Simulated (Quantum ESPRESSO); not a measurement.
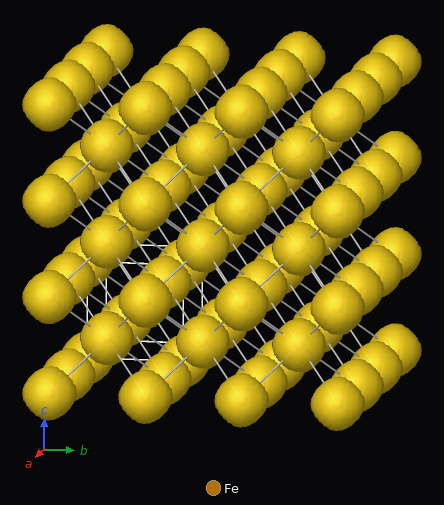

*Fe. Isosurfaces of the spin density at +0.3 (yellow) and −0.3 e/Å³ (cyan), seen slightly off an axis. Sticks mark near contacts.*

Space group Im-3m; computed pressure about −18 GPa in this cell; spin-polarised.

Theory: Kohn-Sham DFT of a periodic cell, AM05, SG15 PBE 1.2 in Quantum ESPRESSO 7.5.

The density is the valence pseudo-density of a pseudopotential calculation; it isn't the true density close to the nuclei.

```cif
data_structure
_symmetry_space_group_name_H-M 'P 1'
_symmetry_Int_Tables_number 1
_cell_length_a 2.8860
_cell_length_b 2.8860
_cell_length_c 2.8860
_cell_angle_alpha 90.000
_cell_angle_beta 90.000
_cell_angle_gamma 90.000
_cell_volume 24.04
loop_
_atom_site_label
_atom_site_type_symbol
_atom_site_fract_x
_atom_site_fract_y
_atom_site_fract_z
_atom_site_occupancy
Fe1 Fe 0.00000 0.00000 0.00000 1
Fe2 Fe 0.50000 0.50000 0.50000 1
```

### Which atoms carry the moments, and with what signs?

The largest spin moments sit on Fe: +2.4 μB (×2) in one cell of 2 atoms: parallel main moments, as the calculation's own cell holds one site of this kind. The cell of the calculation (1 atoms) carries 2.3 μB of net spin moment.

Timing: the AM05 band structure behind this took 57 s of wall time on one thread of Arm Neoverse V1. The host was shared with other jobs, which can slow a run.
